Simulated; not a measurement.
System: MgS, space group Fm-3m (No. 225).

Starting cell:
```xyz
2
Lattice="0.0000 2.6016 2.6016 2.6016 0.0000 2.6016 2.6016 2.6016 0.0000" Properties=species:S:1:pos:R:3 pbc="T T T"
Mg    0.0000    0.0000    0.0000
S     2.6016    2.6016    2.6016
```

Method: biaxial strain in the xy plane and strain along z of a crystal, fractional coordinates fixed, by plane-wave density functional theory with PAW datasets, free energies less that of the undisturbed cell. Level: PBE, no spin polarisation.

```
       setting                   value
   wave cutoff                  420 eV
        k mesh                   8×8×8
   occupations                Gaussian
smearing width                 0.05 eV
       k shift  (0, 0, 0) (mesh steps)
         start                as given
```

Predict the map of the energy change over strain zz and strain xx = yy. The grid: strain zz −0.05, −0.025, 0, 0.025, 0.05 ; strain xx = yy −0.05, −0.025, 0, 0.025, 0.05.

At the origin the energy is lower than all eight neighbouring grid points, so a minimum lies at or close to the given structure. The energy change is least, 0 meV/atom, at strain zz of 0 and strain xx = yy of 0, and largest, 132 meV/atom, at strain zz of −0.05 and strain xx = yy of −0.05. Near the origin the softest direction lies along strain zz, turned by about 18° so that strain xx = yy takes the opposite sign; the curvature across the valley is 3.4 times that along it.

Energy change (meV/atom); rows strain xx = yy, columns strain zz:
|  | −0.05 | −0.025 | 0 | 0.025 | 0.05 |
| --- | --- | --- | --- | --- | --- |
| −0.05 | 132 | 97 | 76 | 66 | 65 |
| −0.025 | 65 | 36 | 21 | 17 | 20 |
| 0 | 32 | 9 | 0 | 1 | 10 |
| 0.025 | 25 | 8 | 6 | 13 | 27 |
| 0.05 | 38 | 28 | 31 | 44 | 64 |

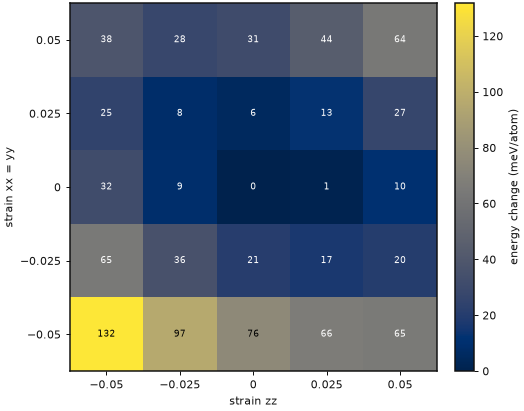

Note: reference crystal is not relaxed.

Cost: 25 of the runs behind this (PBE single point; inputs of 2 atoms) took 0.65 to 2.5 s of wall time each (median 0.84 s), on one thread of Arm Neoverse V2 or virtual AMD Turin (Zen 5). Launch command: `dft run input.yaml --threads 1 --pin off --max-ram 2560MiB --backend cpu --events-out ev --progress --plain --runs-dir out`. The hosts were shared, so the times are rough. The program was a development build.
